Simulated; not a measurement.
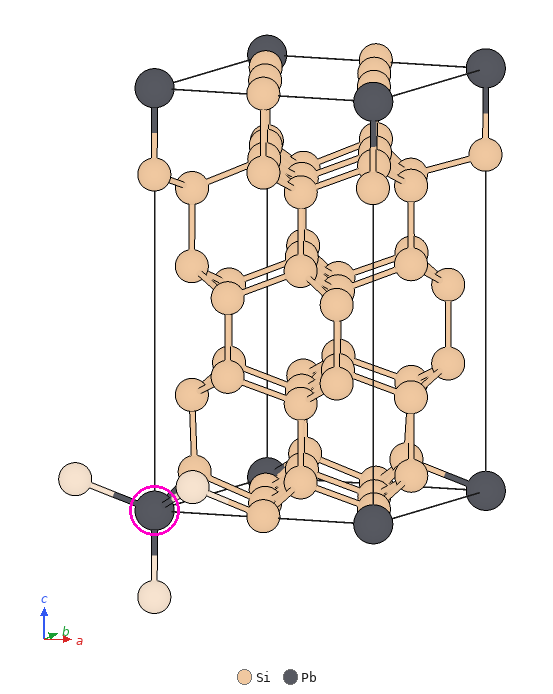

Structure drawing (ball-and-stick), viewed slightly off an axis. The box is the cell (the run's own, in a reduced setting); atoms on or close to its faces, edges and corners are drawn wherever they repeat. The neighbours of the ringed atom that lie outside the box are added in fainter colours.

The composition is Si47Pb.

**How far does the bonding extend?**

The bonds build a three-dimensional framework.

**What sits at the ringed site, and what is around it?**

It is the only lead atom in the cell, bonded to four Si in a tetrahedral arrangement.

The structure was taken from a structure as deposited in the Crystallography Open Database, repeated into a supercell with a point defect put in. The atoms were relaxed in a fixed cell with DFT, PBE, plane-wave PAW, scalar-relativistic.

Time and hardware: the run behind this (48 atoms in its input) took 8.5 min (wall time) on one thread of Intel Xeon Platinum 8375C (Ice Lake). The host was shared with other jobs. The program was a development build.
